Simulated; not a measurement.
Molecular dynamics, with input and output: AlGaAs2 (part 1 of 5)

System: AlGaAs2 (R3m, 16 atoms in the cell).
Method: DFT PBE, scalar-relativistic, plane waves, PAW, no spin polarisation.

The structure derives from a Materials Project entry. It belongs to a series of runs on one base structure; here: dynamics (NVT, Langevin thermostat) at 200 K, volume × 1.0. Figures and captions count atoms from 1; the log counts them from 0 in places.

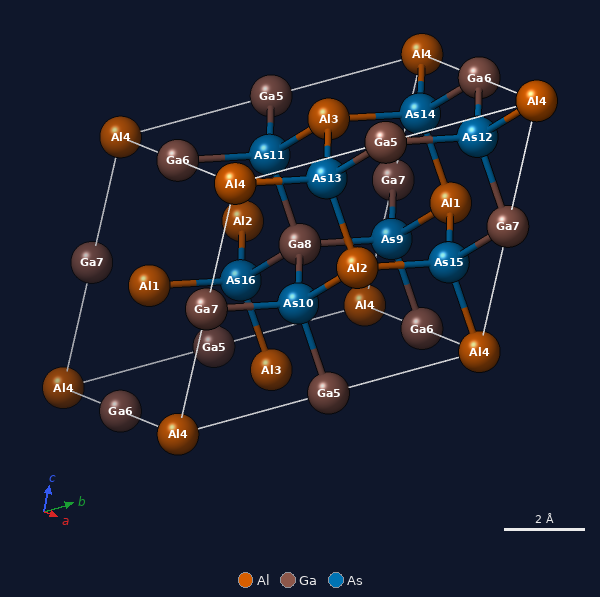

*The input geometry (ball-and-stick view of the cell of the calculation, seen slightly off an axis; atoms are numbered from 1 in the order of the input).*

Near neighbours in the crystal (not all of them lie inside the picture): Al has 4 As at 2.45 to 2.46 Å; Ga has 4 As at 2.46 Å; As has 1 Al at 2.46 Å and 3 Ga at 2.46 Å; As has 3 Al at 2.45 Å and 1 Ga at 2.46 Å.

**Key numbers**

| quantity | value |
| --- | --- |
| outcome | finished |
| mean temperature over the second half | 181 K |
| trajectory | 45 steps, 67.5 fs |
| ensemble | nvt_langevin |
| temperature in the input | 200.0 K |
| time step | 1.5 fs |
| space group of the start (tolerance 0.01 Å) | R3m (160) |
| electrons treated | 184 |
| potential energy (free energy of the electrons) (last step) | −56137.3438 eV |
| Fermi energy (last step) | 7.773 eV |
| pressure (without the kinetic term) (last step) | 2.62 GPa |
| largest force (length of the vector) (last step) | 1.307 eV/Å |
| hardware | 4 threads of Intel Xeon (Granite Rapids), 64 GiB of memory available, shared host |
| wall time | 76 s (CPU time 4.7 min) |
| peak memory | 1.1 GiB |

The program warns: the SCF threshold is looser than advised for the printed stress. So short a trajectory is not equilibrated. The logged temperature at the start can lie below the typed one, since it is counted over all degrees of freedom.

**The input**
```yaml
crystal:
  lattice:
    - [-4.011322867, 2.3159383371, -6.5458783057]
    - [4.011322867, 2.3159383371, -6.5458783057]
    - [0.0, -4.6318766741, -6.5458783057]
  atoms:
    - { symbol: Al, position: [0.50024112, 0.00024112, 0.50024112] }
    - { symbol: Al, position: [0.00024112, 0.50024112, 0.50024112] }
    - { symbol: Al, position: [0.50024112, 0.50024112, 0.00024112] }
    - { symbol: Al, position: [0.00024112, 0.00024112, 0.00024112] }
    - { symbol: Ga, position: [0.99987105, 0.49987105, 0.99987105] }
    - { symbol: Ga, position: [0.49987105, 0.99987105, 0.99987105] }
    - { symbol: Ga, position: [0.99987105, 0.99987105, 0.49987105] }
    - { symbol: Ga, position: [0.49987105, 0.49987105, 0.49987105] }
    - { symbol: As, position: [0.37515576, 0.87515576, 0.37515576] }
    - { symbol: As, position: [0.87515576, 0.37515576, 0.37515576] }
    - { symbol: As, position: [0.37515576, 0.37515576, 0.87515576] }
    - { symbol: As, position: [0.87515576, 0.87515576, 0.87515576] }
    - { symbol: As, position: [0.87473107, 0.37473107, 0.87473107] }
    - { symbol: As, position: [0.37473107, 0.87473107, 0.87473107] }
    - { symbol: As, position: [0.87473107, 0.87473107, 0.37473107] }
    - { symbol: As, position: [0.37473107, 0.37473107, 0.37473107] }
basis:
  ecutwfc: 420
kpoints:
  mp_grid: { grid: [2, 2, 2], shift: [0.5, 0.5, 0.5] }
hamiltonian:
  xc: pbe
scf:
  occupations: { method: fermi_dirac, width: 0.02 }
  lower_state_search: "off"
  convergence: { dr2_threshold: 1.0e-07 }
output:
  forces: true
  stress: true
md:
  timestep: 1.5
  n_steps: 45
  ensemble: nvt_langevin
  temperature: 200.0
  initial_velocities: maxwell_boltzmann
  seed: 68276
  friction: 0.05
```

Launch command:
```bash
dft run input.yaml --threads 4 --pin off --max-ram 5120MiB --backend cpu --events-out ev --progress --plain --runs-dir out
```

**Output**
```
Warning: md: disabling space-group detection — thermal motion breaks the input geometry's symmetry, so no spatial operation reduces the k-mesh or symmetrises the density; time reversal is kept, so that k and −k are solved as one point where they differ and the mesh holds both, and exact exchange and, on two spinor components, a DFT+U term hold to it where the run has them: on two components no moment then forms, and a state that bears one, which a typed moment (crystal.atoms[].spin; refused beside efield: under a hybrid functional) reaches, can lie lower, under hf by electronvolts; crystal.symmetry.detect: false (a key that needs symmetry detection or time reversal refuses this as the deck is read) with time_reversal: false beside it drops time reversal too
Warning: output.stress: scf.convergence.dr2_threshold = 1e-7 eV (the SCF's general default) is looser than the 1.6e-9 eV advised for a printed stress (1e-10 eV for each atom of the cell: 16). What an SCF threshold leaves in a stress goes as its square root, and in the free energy as the threshold itself, and one threshold admits the most on a small cell: of the crystals measured, under no hybrid functional and no lock of the moments, on runs that ended without the residual-converged pass, on stresses that held no estimate of that error, the worst erred by over 100 MPa in a component at 1e-7 eV an atom and by under 5 at 1e-10. Set scf.convergence.dr2_threshold to 1.6e-9 eV or tighter. The threshold is an SCF's pass mark: one that does not reach it within its budget of iterations ends unconverged, or closes short of it on a stop that the run arms, and scf.convergence.dr2_threshold's page says what that costs each kind of run
Engine: dft, x86_64-unknown-linux-gnu
Pseudopotentials: kind: paw
Pseudopotential: Al, paw, valence charge 3, recommended cutoff 420 eV (normal), Al.paw
Pseudopotential: Ga, paw, valence charge 13, recommended cutoff 420 eV (normal), Ga.paw
Pseudopotential: As, paw, valence charge 15, recommended cutoff 420 eV (normal), As.paw
Functional definition: PBE
  parameter kappa = 0.804
  parameter beta = 0.06672455060314922
  exchange = pbe_x(kappa = kappa, mu = beta*pi^2/3)
  correlation = pbe_c(beta = beta)
Crystal: 16 atoms, lattice volume = 364.866 Å³
Basis set: ecut = 420 eV, 7119 PW (Γ), exchange–correlation on 108×108×108 points (8 copies of the dense FFT grid, shifted against one another)
Bands: 111, of which v1, the nominal top of the filled ones, is band 92 counted from 1 (91 counted from 0)
Symmetry: 1 space group operations
k-points: 4 of 8 (time reversal used)
Non-local potential: Al, projectors of the file, l = 0: 2, l = 1: 2, l = 2: 1
Non-local potential: Ga, projectors of the file, l = 0: 2, l = 1: 2, l = 2: 3, l = 3: 1
Non-local potential: As, projectors of the file, l = 0: 2, l = 1: 2, l = 2: 3, l = 3: 1
PAW form: soft (Blöchl's): semilocal exchange-correlation on the pseudo side does not see the compensation charge
PAW one-centre angular grid: Al, 110 points (default); XC on 64 Gauss nodes
PAW one-centre angular grid: Ga, 590 points (default); XC on 64 Gauss nodes
PAW one-centre angular grid: As, 590 points (default); XC on 64 Gauss nodes
Initial density: superposition of atomic densities (neutral atoms: chi_scale 0, normalization atom), corrected by the library's trained network
Initial wavefunctions: pseudopotential atomic-orbital guess
Functional: x = pbe(κ = 0.804, μ = 0.2195149727645171), c = pbe(β = 0.06672455060314922)
SCF iter   1: F=—  HF=-56137.759261 eV  |F-HF|=—  |Δ(HF+E_count)|=         —  Δρ=2.52e-3  dr2=3.26e-2  ethr=1.77e-3  ⟨swp⟩=6.8  Hψ=1716  notcnv=0
preconditioner: auto → Resta (q_TF=auto, 2.434 Å⁻¹)  ε∞=3.5  [insulator: Δε(μ)=1.601 eV  Ē_g=12.443 eV  σ=0.020 eV  W_gap=1.00  n_scr=88 (ndim 8)  ℏωp=19.8 eV  f_vac=0.038  D(μ)=0.00/eV (n_scr^D=0)  ε∞_Penn≈3.5]
SCF iter   2: F=—  HF=-56137.748402 eV  |F-HF|=—  |Δ(HF+E_count)|=   1.09e-2  Δρ=1.41e-3  dr2=9.15e-3  ethr=1.77e-5  ⟨swp⟩=2.0  Hψ=742  notcnv=0  defer=54
SCF iter   3: F=—  HF=-56137.748548 eV  |F-HF|=—  |Δ(HF+E_count)|=   1.46e-4  Δρ=7.74e-4  dr2=1.63e-3  ethr=4.98e-6  ⟨swp⟩=2.0  Hψ=620  notcnv=0  defer=54
SCF iter   4: F=—  HF=-56137.747255 eV  |F-HF|=—  |Δ(HF+E_count)|=   1.29e-3  Δρ=2.11e-4  dr2=1.94e-4  ethr=8.86e-7  ⟨swp⟩=2.0  Hψ=598  notcnv=0  defer=54
SCF iter   5: F=—  HF=-56137.747373 eV  |F-HF|=—  |Δ(HF+E_count)|=   1.18e-4  Δρ=7.18e-5  dr2=1.96e-5  ethr=1.05e-7  ⟨swp⟩=2.0  Hψ=758  notcnv=0  defer=54
SCF iter   6: F=—  HF=-56137.747139 eV  |F-HF|=—  |Δ(HF+E_count)|=   2.34e-4  Δρ=2.94e-5  dr2=3.79e-6  ethr=1.07e-8  ⟨swp⟩=2.0  Hψ=758  notcnv=0  defer=54
SCF iter   7: F=—  HF=-56137.747140 eV  |F-HF|=—  |Δ(HF+E_count)|=   1.10e-6  Δρ=9.19e-6  dr2=2.96e-7  ethr=2.06e-9  ⟨swp⟩=2.0  Hψ=758  notcnv=0  defer=54
SCF iter   8: F=-56137.747141 eV  HF=-56137.747141 eV  |F-HF|=7.39e-9  |Δ(HF+E_count)|=   6.87e-7  Δρ=1.58e-6  dr2=1.50e-8  ethr=5.43e-11  ⟨swp⟩=4.0  Hψ=1483  notcnv=0
SCF 1 converged in 8 iterations: F = -56137.747141 eV  dr2 = 1.50e-8
  greatest PAW one-centre occupation: 0.999 electrons in one spin orbital (limit 2), on the As atom at site 8 (counted from 0), in its partial waves of l = 2
md step     0: t =     0.00 fs  T =   187.5 K  F+E_penalty+E_count = -56137.74714103 eV  E_kin = 0.387780 eV  P_inst = 2.5046 GPa  (8 SCF iters)
Initial density: handed on by an earlier stage of this run
Initial wavefunctions: those handed on with the density
iter 1 solved again at ethr=1.65e-7 eV; its pass at ethr=3.10e-3 eV (dr2=3.04e-4 eV) is discarded
SCF iter   1: F=—  HF=-56137.745517 eV  |F-HF|=—  |Δ(HF+E_count)|=         —  Δρ=3.60e-4  dr2=3.55e-4  ethr=1.65e-7  ⟨swp⟩=4.5  Hψ=1882  notcnv=0  defer=2
preconditioner: auto → Resta (q_TF=auto, 2.434 Å⁻¹)  ε∞=3.5  [insulator: Δε(μ)=1.607 eV  Ē_g=12.430 eV  σ=0.020 eV  W_gap=1.00  n_scr=88 (ndim 8)  ℏωp=19.8 eV  f_vac=0.032  D(μ)=0.00/eV (n_scr^D=0)  ε∞_Penn≈3.5]
SCF iter   2: F=—  HF=-56137.745475 eV  |F-HF|=—  |Δ(HF+E_count)|=   4.14e-5  Δρ=1.89e-4  dr2=8.99e-5  ethr=1.65e-7  ⟨swp⟩=1.8  Hψ=500  notcnv=0
SCF iter   3: F=—  HF=-56137.745250 eV  |F-HF|=—  |Δ(HF+E_count)|=   2.25e-4  Δρ=3.08e-5  dr2=3.51e-6  ethr=4.88e-8  ⟨swp⟩=2.2  Hψ=629  notcnv=0
SCF iter   4: F=—  HF=-56137.745251 eV  |F-HF|=—  |Δ(HF+E_count)|=   5.47e-7  Δρ=1.37e-5  dr2=6.60e-7  ethr=1.91e-9  ⟨swp⟩=2.0  Hψ=779  notcnv=0
SCF iter   5: F=-56137.745250 eV  HF=-56137.745250 eV  |F-HF|=1.81e-8  |Δ(HF+E_count)|=   4.59e-7  Δρ=4.33e-6  dr2=7.13e-8  ethr=5.43e-11  ⟨swp⟩=3.0  Hψ=1980  notcnv=0
SCF 2 converged in 5 iterations: F = -56137.745250 eV  dr2 = 7.13e-8
  greatest PAW one-centre occupation: 0.999 electrons in one spin orbital (limit 2), on the As atom at site 11 (counted from 0), in its partial waves of l = 2
md step     1: t =     1.50 fs  T =   197.5 K  F+E_penalty+E_count = -56137.74525026 eV  E_kin = 0.408394 eV  P_inst = 2.5119 GPa  (5 SCF iters)
[... from here on the SCF iterations and repeated set-up lines of each step are left out, up to the last step ...]
SCF 3 converged in 5 iterations: F = -56137.740434 eV  dr2 = 9.50e-8
md step     2: t =     3.00 fs  T =   194.5 K  F+E_penalty+E_count = -56137.74043418 eV  E_kin = 0.402184 eV  P_inst = 2.5138 GPa  (5 SCF iters)
SCF 4 converged in 5 iterations: F = -56137.733588 eV  dr2 = 8.22e-8
md step     3: t =     4.50 fs  T =   166.5 K  F+E_penalty+E_count = -56137.73358806 eV  E_kin = 0.344426 eV  P_inst = 2.5024 GPa  (5 SCF iters)
SCF 5 converged in 5 iterations: F = -56137.725937 eV  dr2 = 6.62e-8
md step     4: t =     6.00 fs  T =   142.5 K  F+E_penalty+E_count = -56137.72593666 eV  E_kin = 0.294713 eV  P_inst = 2.4942 GPa  (5 SCF iters)
SCF 6 converged in 4 iterations: F = -56137.717034 eV  dr2 = 2.39e-8
md step     5: t =     7.50 fs  T =   183.7 K  F+E_penalty+E_count = -56137.71703353 eV  E_kin = 0.379902 eV  P_inst = 2.5261 GPa  (4 SCF iters)
SCF 7 converged in 4 iterations: F = -56137.706004 eV  dr2 = 4.67e-8
md step     6: t =     9.00 fs  T =   187.1 K  F+E_penalty+E_count = -56137.70600398 eV  E_kin = 0.387008 eV  P_inst = 2.5361 GPa  (4 SCF iters)
SCF 8 converged in 4 iterations: F = -56137.693755 eV  dr2 = 3.68e-8
md step     7: t =    10.50 fs  T =   171.8 K  F+E_penalty+E_count = -56137.69375492 eV  E_kin = 0.355234 eV  P_inst = 2.5350 GPa  (4 SCF iters)
SCF 9 converged in 4 iterations: F = -56137.681458 eV  dr2 = 2.22e-8
md step     8: t =    12.00 fs  T =   152.4 K  F+E_penalty+E_count = -56137.68145752 eV  E_kin = 0.315129 eV  P_inst = 2.5309 GPa  (4 SCF iters)
SCF 10 converged in 3 iterations: F = -56137.669750 eV  dr2 = 9.30e-8
md step     9: t =    13.50 fs  T =   131.4 K  F+E_penalty+E_count = -56137.66974984 eV  E_kin = 0.271771 eV  P_inst = 2.5252 GPa  (3 SCF iters)
SCF 11 converged in 5 iterations: F = -56137.657711 eV  dr2 = 7.46e-8
md step    10: t =    15.00 fs  T =   147.5 K  F+E_penalty+E_count = -56137.65771102 eV  E_kin = 0.304961 eV  P_inst = 2.5420 GPa  (5 SCF iters)
SCF 12 converged in 4 iterations: F = -56137.645719 eV  dr2 = 6.18e-8
md step    11: t =    16.50 fs  T =   107.3 K  F+E_penalty+E_count = -56137.64571868 eV  E_kin = 0.221965 eV  P_inst = 2.5246 GPa  (4 SCF iters)
SCF 13 converged in 4 iterations: F = -56137.631802 eV  dr2 = 4.01e-8
md step    12: t =    18.00 fs  T =   148.6 K  F+E_penalty+E_count = -56137.63180186 eV  E_kin = 0.307269 eV  P_inst = 2.5587 GPa  (4 SCF iters)
SCF 14 converged in 4 iterations: F = -56137.614711 eV  dr2 = 4.01e-8
md step    13: t =    19.50 fs  T =   165.9 K  F+E_penalty+E_count = -56137.61471115 eV  E_kin = 0.343012 eV  P_inst = 2.5813 GPa  (4 SCF iters)
SCF 15 converged in 4 iterations: F = -56137.597769 eV  dr2 = 3.34e-8
md step    14: t =    21.00 fs  T =   169.5 K  F+E_penalty+E_count = -56137.59776869 eV  E_kin = 0.350616 eV  P_inst = 2.5952 GPa  (4 SCF iters)
SCF 16 converged in 4 iterations: F = -56137.580953 eV  dr2 = 2.45e-8
md step    15: t =    22.50 fs  T =   150.0 K  F+E_penalty+E_count = -56137.58095306 eV  E_kin = 0.310321 eV  P_inst = 2.5932 GPa  (4 SCF iters)
SCF 17 converged in 4 iterations: F = -56137.564775 eV  dr2 = 3.42e-8
md step    16: t =    24.00 fs  T =   155.1 K  F+E_penalty+E_count = -56137.56477535 eV  E_kin = 0.320870 eV  P_inst = 2.6047 GPa  (4 SCF iters)
SCF 18 converged in 4 iterations: F = -56137.549543 eV  dr2 = 5.50e-8
md step    17: t =    25.50 fs  T =   148.2 K  F+E_penalty+E_count = -56137.54954300 eV  E_kin = 0.306579 eV  P_inst = 2.6089 GPa  (4 SCF iters)
SCF 19 converged in 4 iterations: F = -56137.533920 eV  dr2 = 3.71e-8
md step    18: t =    27.00 fs  T =   127.8 K  F+E_penalty+E_count = -56137.53392033 eV  E_kin = 0.264235 eV  P_inst = 2.6068 GPa  (4 SCF iters)
SCF 20 converged in 4 iterations: F = -56137.517657 eV  dr2 = 5.54e-8
md step    19: t =    28.50 fs  T =   151.6 K  F+E_penalty+E_count = -56137.51765695 eV  E_kin = 0.313530 eV  P_inst = 2.6327 GPa  (4 SCF iters)
SCF 21 converged in 5 iterations: F = -56137.503078 eV  dr2 = 5.25e-8
md step    20: t =    30.00 fs  T =   132.1 K  F+E_penalty+E_count = -56137.50307829 eV  E_kin = 0.273127 eV  P_inst = 2.6299 GPa  (5 SCF iters)
SCF 22 converged in 4 iterations: F = -56137.490660 eV  dr2 = 6.52e-8
md step    21: t =    31.50 fs  T =   118.3 K  F+E_penalty+E_count = -56137.49065954 eV  E_kin = 0.244733 eV  P_inst = 2.6280 GPa  (4 SCF iters)
SCF 23 converged in 5 iterations: F = -56137.480901 eV  dr2 = 1.09e-8
md step    22: t =    33.00 fs  T =   152.4 K  F+E_penalty+E_count = -56137.48090088 eV  E_kin = 0.315229 eV  P_inst = 2.6522 GPa  (5 SCF iters)
SCF 24 converged in 4 iterations: F = -56137.472858 eV  dr2 = 2.90e-8
md step    23: t =    34.50 fs  T =   136.9 K  F+E_penalty+E_count = -56137.47285818 eV  E_kin = 0.283041 eV  P_inst = 2.6439 GPa  (4 SCF iters)
SCF 25 converged in 4 iterations: F = -56137.464745 eV  dr2 = 3.97e-8
md step    24: t =    36.00 fs  T =   142.1 K  F+E_penalty+E_count = -56137.46474513 eV  E_kin = 0.293834 eV  P_inst = 2.6484 GPa  (4 SCF iters)
SCF 26 converged in 4 iterations: F = -56137.461632 eV  dr2 = 8.15e-8
md step    25: t =    37.50 fs  T =   159.0 K  F+E_penalty+E_count = -56137.46163228 eV  E_kin = 0.328821 eV  P_inst = 2.6569 GPa  (4 SCF iters)
SCF 27 converged in 4 iterations: F = -56137.461309 eV  dr2 = 3.27e-8
md step    26: t =    39.00 fs  T =   192.2 K  F+E_penalty+E_count = -56137.46130949 eV  E_kin = 0.397420 eV  P_inst = 2.6731 GPa  (4 SCF iters)
SCF 28 converged in 4 iterations: F = -56137.458275 eV  dr2 = 3.75e-8
md step    27: t =    40.50 fs  T =   182.0 K  F+E_penalty+E_count = -56137.45827478 eV  E_kin = 0.376407 eV  P_inst = 2.6640 GPa  (4 SCF iters)
SCF 29 converged in 4 iterations: F = -56137.453256 eV  dr2 = 3.85e-8
md step    28: t =    42.00 fs  T =   175.2 K  F+E_penalty+E_count = -56137.45325605 eV  E_kin = 0.362273 eV  P_inst = 2.6580 GPa  (4 SCF iters)
SCF 30 converged in 4 iterations: F = -56137.446546 eV  dr2 = 5.30e-8
md step    29: t =    43.50 fs  T =   183.7 K  F+E_penalty+E_count = -56137.44654574 eV  E_kin = 0.379967 eV  P_inst = 2.6643 GPa  (4 SCF iters)
SCF 31 converged in 6 iterations: F = -56137.441310 eV  dr2 = 1.49e-8
md step    30: t =    45.00 fs  T =   168.5 K  F+E_penalty+E_count = -56137.44131034 eV  E_kin = 0.348405 eV  P_inst = 2.6571 GPa  (6 SCF iters)
SCF 32 converged in 5 iterations: F = -56137.438616 eV  dr2 = 1.15e-8
md step    31: t =    46.50 fs  T =   170.1 K  F+E_penalty+E_count = -56137.43861641 eV  E_kin = 0.351822 eV  P_inst = 2.6606 GPa  (5 SCF iters)
SCF 33 converged in 4 iterations: F = -56137.434336 eV  dr2 = 5.67e-8
md step    32: t =    48.00 fs  T =   192.9 K  F+E_penalty+E_count = -56137.43433635 eV  E_kin = 0.398973 eV  P_inst = 2.6791 GPa  (4 SCF iters)
SCF 34 converged in 4 iterations: F = -56137.429006 eV  dr2 = 3.64e-8
md step    33: t =    49.50 fs  T =   184.1 K  F+E_penalty+E_count = -56137.42900640 eV  E_kin = 0.380818 eV  P_inst = 2.6796 GPa  (4 SCF iters)
SCF 35 converged in 4 iterations: F = -56137.424055 eV  dr2 = 6.40e-8
```
